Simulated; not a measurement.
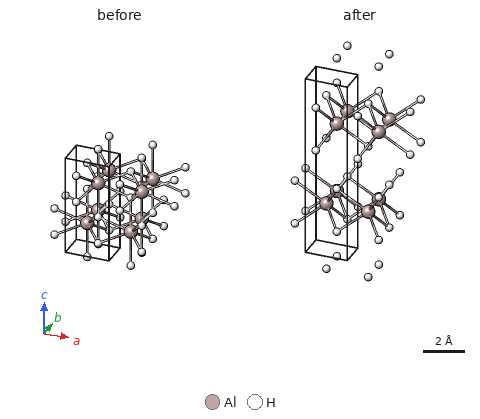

The structure of solid AlH2 (set up in P6_3/mmc) (coarse preliminary run) before (left) and after (right) a relaxation, at one scale.

The picture is a ball-and-stick view of the cell of the calculation, repeated 2 × 2 × 1 with one cell outlined, seen slightly off an axis.

Case: 4 H put on empty site 2 of 1 host cells, relaxed.

Method: DFT PBE, scalar-relativistic, plane waves, PAW.

Input file:
```yaml
crystal:
  lattice:
    - [2.8401536752, 0.0, 0.0]
    - [-1.4200768376, 2.4596452334, 0.0]
    - [0.0, 0.0, 4.7543579465]
  atoms:
    - { symbol: Al, position: [0.6666666667, 0.3333333333, 0.75] }
    - { symbol: Al, position: [0.3333333333, 0.6666666667, 0.25] }
    - { symbol: H, position: [0.3333333333, 0.6666666667, 0.6111111111] }
    - { symbol: H, position: [0.6666666667, 0.3333333333, 0.3888888889] }
    - { symbol: H, position: [0.6666666667, 0.3333333333, 0.1111111111] }
    - { symbol: H, position: [0.3333333333, 0.6666666667, 0.8888888889] }
basis:
  ecutwfc: 420
kpoints:
  mp_grid: { grid: [6, 6, 4] }
hamiltonian:
  xc: pbe
scf:
  occupations: { method: gaussian, width: 0.1 }
output:
  forces: true
  stress: true
  eigenvalues: true
relax:
  adjacent_minimum: "off"
  f_tol: 0.0325
  max_steps: 70
  cell: { stress_tol: 0.24 }
```

Run as
```bash
dft run input.yaml --threads 2 --pin off --max-ram 5120MiB --backend cpu --events-out ev --progress --plain --runs-dir out
```

What changed between the two?

Answer. The largest moves relative to the cell, 0.14 Å, are those of H3, H4, H5 and H6. H6 goes along −c. Al stays in place. The drawn cell changes as follows: a = b 2.840 → 2.729 Å (−3.9 %), c 4.754 → 8.757 Å (+84.2 %); the volume changes by +70.0 %. Some distances before and after: Al1–H4 1.717 → 3.300 Å, Al1–H3 1.768 → 1.910 Å. Near contacts open: Al1–H4 (1.72 → 3.30 Å), Al1–H5 (1.72 → 3.30 Å), Al2–H3 (1.72 → 3.30 Å), Al2–H6 (1.72 → 3.30 Å). Bond angles that change, for instance: Al1–H3–Al1 106.9° → 91.2°, H3–Al1–H3 106.9° → 91.2°, H3–Al1–H6 124.7° → 131.3°. The space group stays P6_3/mmc (No. 194). After 24 accepted moves (27 points after the start) the energy has fallen by 581 meV per atom. The largest force component goes from 1.4 to under 0.0001 eV/Å. The pressure goes from 51.19 to −0.01 GPa. The SCF was repeated 3 times at an unchanged geometry on a basis and grid sized afresh for the cell, which shifted the energy by 58.5 meV per atom at most. Cost: 18 s on 2 threads of Intel(R) Xeon(R) Platinum 8375C CPU @ 2.90GHz (Ice Lake), with other jobs on the host, peak memory 0.39 GiB.
